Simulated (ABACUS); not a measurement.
Electronic-structure run of Ge (part 2 of 2)

Ge (I4₁/amd, 2 atoms in the cell); Kohn-Sham DFT of a periodic cell, BP86, GBRV ultrasoft 1.5 PBE, no spin polarisation (ABACUS 3.10.1); cutoff 544.23 eV, 9×9×9 k-mesh, fermi-dirac of 0.05 eV. The structure derives from a Materials Project entry.

Geometry of the input (Å; fractional positions):
```
-2.5745  2.5745  1.3974
2.5745  -2.5745  1.3974
2.5745  2.5745  -1.3974
Ge 0.5000  0.5000  0.0000
Ge 0.2500  0.7500  0.5000
```

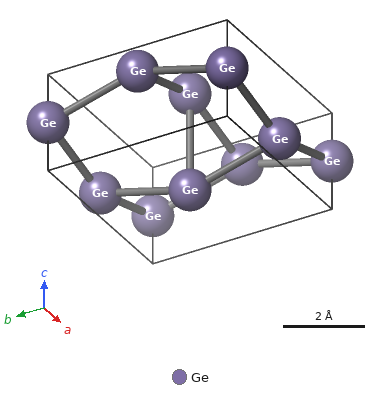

The structure (ball-and-stick view of the cell 2 times as large as that of the calculation, set on its symmetry axes, seen at an oblique angle).

Output, continued
```
----------------------------------------------------------
 E_KohnSham     -427.8393439156      -5821.0529058334
 E_Harris       -427.6964915853      -5819.1093001696
 E_Fermi        0.8066854012         10.9755179502
----------------------------------------------------------

 PW ALGORITHM --------------- ION=   1  ELEC=   3--------------------------------

 Density error is 5.89454309244e-05
                          Error Threshold = 2.72743464289e-06
----------------------------------------------------------
     Energy           Rydberg                 eV
----------------------------------------------------------
 E_KohnSham     -427.8393862407      -5821.0534816963
 E_Harris       -427.8890702084      -5821.7294667569
 E_Fermi        0.8074551975         10.9859915653
----------------------------------------------------------

 PW ALGORITHM --------------- ION=   1  ELEC=   4--------------------------------

 Density error is 5.28182516454e-07
                          Error Threshold = 2.10519396159e-07
----------------------------------------------------------
     Energy           Rydberg                 eV
----------------------------------------------------------
 E_KohnSham     -427.8393901653      -5821.0535350937
 E_Harris       -427.8317430812      -5820.9494911766
 E_Fermi        0.8075159422         10.9868180394
----------------------------------------------------------

 PW ALGORITHM --------------- ION=   1  ELEC=   5--------------------------------

 Density error is 1.44711466431e-08
                          Error Threshold = 1.88636613019e-09
----------------------------------------------------------
     Energy           Rydberg                 eV
----------------------------------------------------------
 E_KohnSham     -427.8393903898      -5821.0535381475
 E_Harris       -427.8412317724      -5821.0785914432
 E_Fermi        0.8075841736         10.9877463761
----------------------------------------------------------

 PW ALGORITHM --------------- ION=   1  ELEC=   6--------------------------------

 Density error is 1.32907497402e-09
                          Error Threshold = 5.16826665825e-11
----------------------------------------------------------
     Energy           Rydberg                 eV
----------------------------------------------------------
 E_KohnSham     -427.8393903939      -5821.0535382037
 E_KS(sigma->0) -427.8391438686      -5821.0501840545
 E_Harris       -427.8387171368      -5821.0443780702
 E_band         -16.8189789983       -228.8339489188
 E_one_elec     -230.7926744421      -3140.0954290718
 E_Hartree      144.2217330811       1962.2373453379
 E_xc           -117.1850868766      -1594.3849021474
 E_Ewald        -224.0828691056      -3048.8038440240
 E_entropy(-TS) -0.0004930507        -0.0067082984
 E_descf        0.0000000000         0.0000000000
 E_exx          0.0000000000         0.0000000000
 E_Fermi        0.8075790723         10.9876769684
----------------------------------------------------------

 charge density convergence is achieved
 final etot is -5821.0535382 eV
 EFERMI = 10.987676968 eV

 STATE ENERGY(eV) AND OCCUPATIONS    NSPIN == 1
 1/19 kpoint (Cartesian) = 0.0000 0.0000 0.0000 (1109 pws)
       1       -13.8191     0.00274348
       2       -13.7715     0.00274348
       3       -13.7425     0.00274348
       4       -13.7392     0.00274348
       5       -13.6343     0.00274348
       6       -13.6343     0.00274348
       7       -13.6279     0.00274348
       8       -13.6279     0.00274348
       9       -13.5685     0.00274348
      10       -13.5026     0.00274348
      11       -2.33502     0.00274348
      12        6.80547     0.00274348
      13        8.63673     0.00274348
      14        8.63673     0.00274348
      15        14.4289    3.53016e-33
      16        18.5100    1.25950e-68
      17        18.5100    1.25950e-68
      18        19.0388    3.21378e-73
      19        19.2418    5.54159e-75
      20        22.5338        0.00000
      21        23.5154        0.00000
      22        24.6734        0.00000
      23        25.7815        0.00000
      24        25.7815        0.00000

 2/19 kpoint (Cartesian) = 0.021579 0.0000 -0.039756 (1077 pws)
       1       -13.8142      0.0219479
       2       -13.7554      0.0219479
       3       -13.7363      0.0219479
       4       -13.7201      0.0219479
       5       -13.6462      0.0219479
       6       -13.6436      0.0219479
       7       -13.6298      0.0219479
       8       -13.6293      0.0219479
       9       -13.5713      0.0219479
      10       -13.5078      0.0219479
      11       -2.03426      0.0219479
      12        6.44253      0.0219479
      13        8.64208      0.0219479
      14        9.55398      0.0219479
      15        14.9820    4.43413e-37
      16        16.6206    2.59882e-51
      17        17.1151    1.31723e-55
      18        17.9262    1.18518e-62
      19        18.4142    6.84437e-67
      20        22.1897        0.00000
      21        22.7372        0.00000
      22        23.4802        0.00000
      23        25.1300        0.00000
      24        27.0134        0.00000

 3/19 kpoint (Cartesian) = 0.043158 0.0000 -0.079512 (1071 pws)
       1       -13.8001      0.0219479
       2       -13.7211      0.0219479
       3       -13.7210      0.0219479
       4       -13.6888      0.0219479
       5       -13.6685      0.0219479
       6       -13.6443      0.0219479
       7       -13.6409      0.0219479
       8       -13.6341      0.0219479
       9       -13.5792      0.0219479
      10       -13.5204      0.0219479
      11       -1.13421      0.0219479
      12        6.15196      0.0219479
      13        8.75957      0.0219479
      14        11.3447    1.73644e-05
      15        12.9920    8.55200e-20
      16        14.1622    5.85464e-30
      17        16.2795    2.38305e-48
      18        16.5178    2.02853e-50
      19        17.5682    1.52708e-59
      20        20.2800    4.26060e-83
      21        21.6785        0.00000
      22        24.3765        0.00000
      23        27.8895        0.00000
      24        30.1871        0.00000

 4/19 kpoint (Cartesian) = 0.064738 0.0000 -0.11927 (1072 pws)
       1       -13.7845      0.0219479
       2       -13.7118      0.0219479
       3       -13.7051      0.0219479
       4       -13.6974      0.0219479
       5       -13.6807      0.0219479
       6       -13.6560      0.0219479
       7       -13.6215      0.0219479
       8       -13.5944      0.0219479
       9       -13.5905      0.0219479
      10       -13.5354      0.0219479
      11       0.345704      0.0219479
      12        6.17469      0.0219479
      13        9.10596      0.0219479
      14        9.40176      0.0219479
      15        11.3849    7.78226e-06
      16        13.8816    1.60499e-27
      17        15.1265    2.46427e-38
      18        15.6352    9.40040e-43
      19        19.1522    2.66305e-73
      20        19.2026    9.72176e-74
      21        22.5885        0.00000
      22        25.6174        0.00000
      23        27.5256        0.00000
      24        30.5647        0.00000

 5/19 kpoint (Cartesian) = 0.086317 0.0000 -0.15902 (1069 pws)
       1       -13.7739      0.0219479
       2       -13.7245      0.0219479
       3       -13.7203      0.0219479
       4       -13.6946      0.0219479
       5       -13.6708      0.0219479
       6       -13.6664      0.0219479
       7       -13.6008      0.0219479
       8       -13.5859      0.0219479
       9       -13.5689      0.0219479
      10       -13.5445      0.0219479
      11        2.25940      0.0219479
      12        5.21250      0.0219479
      13        8.10155      0.0219479
      14        9.44667      0.0219479
      15        9.54416      0.0219479
      16        13.7772    1.29349e-26
      17        14.5309    3.67832e-33
      18        16.2627    3.33744e-48
      19        19.4174    1.32263e-75
      20        22.2231        0.00000
      21        23.4357        0.00000
      22        24.0166        0.00000
      23        26.2866        0.00000
      24        27.9075        0.00000

 6/19 kpoint (Cartesian) = -0.021579 -0.021579 0.079512 (1066 pws)
       1       -13.8050      0.0219479
       2       -13.7251      0.0219479
       3       -13.7184      0.0219479
       4       -13.6807      0.0219479
       5       -13.6646      0.0219479
       6       -13.6578      0.0219479
       7       -13.6438      0.0219479
       8       -13.6328      0.0219479
       9       -13.5758      0.0219479
      10       -13.5151      0.0219479
      11       -1.26937      0.0219479
      12        6.58049      0.0219479
      13        9.54924      0.0219479
      14        10.2052      0.0219479
      15        13.5738    7.56041e-25
      16        13.7774    1.28888e-26
      17        15.9034    4.40741e-45
      18        17.1549    5.93276e-56
      19        17.3277    1.87500e-57
      20        20.3580    8.95125e-84
      21        20.9034    1.63890e-88
      22        24.8887        0.00000
      23        26.3193        0.00000
      24        31.0873        0.00000

[... levels at 13 further k points ...]

------------------------------------------------------------------------------------------
 TOTAL-FORCE (eV/Angstrom)
------------------------------------------------------------------------------------------
                       Ge1         0.0000000000         0.0000000000         0.0000000000
                       Ge2         0.0000000000         0.0000000000         0.0000000000
------------------------------------------------------------------------------------------

----------------------------------------------------------------
 TOTAL-STRESS (KBAR)
----------------------------------------------------------------
        41.3692722996        -0.0000000000        -0.0000000000
        -0.0000000000        41.3692722996         0.0000000000
        -0.0000000000        -0.0000000000        47.2295450563
----------------------------------------------------------------
 TOTAL-PRESSURE: 43.322697 KBAR

 --------------------------------------------
 !FINAL_ETOT_IS -5821.0535382037141972 eV
 --------------------------------------------
```

Standard output
```
ABACUS v3.10.1

               Atomic-orbital Based Ab-initio Computation at UStc

 dft_functional readin is: GGA_X_B88+GGA_C_P86
 dft_functional in pseudopot file is: PBE
 Please make sure this is what you need

%%%%%%%%%%%%%%%%%%%%%%%%%%%%%%%%%%%%%%%%%%%%%%%%%%%%%%%%%%%%%%%%%%%%%%%%%%%%%%%%%%%%%%%%%%%%%%%%%%%%%%%%%
 Warning: the number of valence electrons in pseudopotential > 4 for Ge: [Ar] 3d10 4s2 4p2
 Pseudopotentials with additional electrons can yield (more) accurate outcomes, but may be less efficient.
 If you're confident that your chosen pseudopotential is appropriate, you can safely ignore this warning.
%%%%%%%%%%%%%%%%%%%%%%%%%%%%%%%%%%%%%%%%%%%%%%%%%%%%%%%%%%%%%%%%%%%%%%%%%%%%%%%%%%%%%%%%%%%%%%%%%%%%%%%%%

 UNIFORM GRID DIM        : 30 * 30 * 30
 UNIFORM GRID DIM(BIG)   : 45 * 45 * 45
 UNIFORM GRID DIM(DENSE) : 45 * 45 * 45
func,idGGA_X_B88 106
func,idGGA_C_P86 132
 ---------------------------------------------------------
 Self-consistent calculations for electrons
 ---------------------------------------------------------
 SPIN    KPOINTS         PROCESSORS  THREADS
 1       75              4           4
 ---------------------------------------------------------
 Use plane wave basis
 ---------------------------------------------------------
 ELEMENT NATOM       XC
 Ge      2
 ---------------------------------------------------------
 Initial plane wave basis and FFT box
 ---------------------------------------------------------
 -------------------------------------------
 SELF-CONSISTENT :
 -------------------------------------------
 START CHARGE      : atomic
 ITER       ETOT/eV          EDIFF/eV         DRHO
 DA1     -5.82104136e+03   0.00000000e+00   7.4761e-03
 DA2     -5.82105291e+03  -1.15436069e-02   7.6368e-04
 DA3     -5.82105348e+03  -5.75862929e-04   5.8945e-05
 DA4     -5.82105354e+03  -5.33973838e-05   5.2818e-07
 DA5     -5.82105354e+03  -3.05377327e-06   1.4471e-08
 DA6     -5.82105354e+03  -5.62512942e-08   1.3291e-09
----------------------------------------------------------------
 TOTAL-STRESS (KBAR)
----------------------------------------------------------------
        41.3692722996        -0.0000000000        -0.0000000000
        -0.0000000000        41.3692722996         0.0000000000
        -0.0000000000        -0.0000000000        47.2295450563
----------------------------------------------------------------
 TOTAL-PRESSURE: 43.322697 KBAR
```

Key numbers

| quantity | value |
| --- | --- |
| outcome | converged |
| space group (tolerance 0.01 Å) | I4₁/amd (141) |
| electrons treated | 28 |
| free energy | −5821.0535 eV |
| Fermi energy of the self-consistent step | 10.988 eV |
| gap on the k-point mesh | none (metallic) |
| pressure | 4.33 GPa |
| largest force (length of the vector) | under 0.001 eV/Å |
| hardware | 4 threads of Intel Xeon @ 2.90GHz (Ice Lake), 16 GiB of memory available, shared host |
